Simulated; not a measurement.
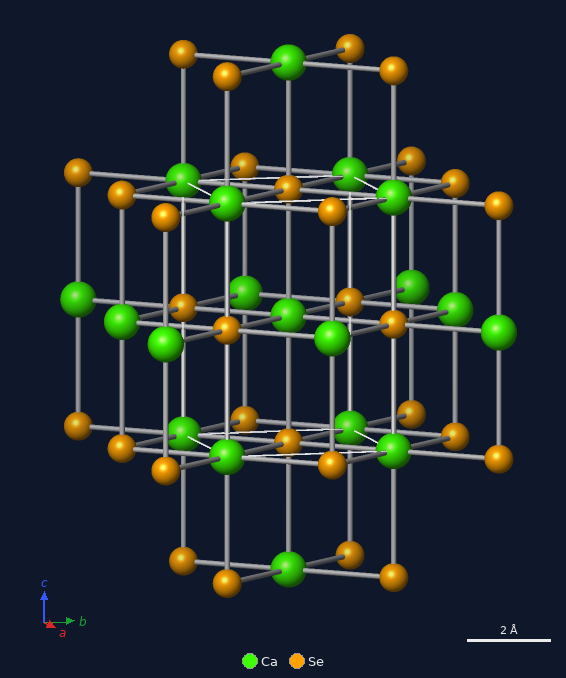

Structure drawing (ball-and-stick), viewed slightly off an axis. The edges of the conventional unit cell are marked. Bonded neighbours in the next cells are drawn too.

CaSe, space group I4/mmm (No. 139), a = 4.18 Å, b = 4.18 Å, c = 6.21 Å, α = 90.00°, β = 90.00°, γ = 90.00°.

Method: DFT PBE, scalar-relativistic, plane waves, PAW; an energy cutoff of 420 eV, k-points about 0.23 Å⁻¹ apart, Gaussian smearing of 0.05 eV, no spin polarisation.

> Metal or not?

A semiconductor at this level, with a gap of 2.14 eV on the k-mesh (the true edges may lie between mesh points, so the gap can be somewhat smaller).

> How far is the cell from zero pressure?

The computed pressure is -0.9 GPa (stretched: it would shrink). The stress isn't hydrostatic: its largest component is 3.1 GPa in size.

Provenance: a structure as deposited in the Crystallography Open Database. The cell was then strained or its atoms displaced on purpose. It went into a calculation with the program.

The PBE single point behind this (2 atoms in its input) took 4.6 s (wall time) on one thread (processor not recorded). The program was a development build.
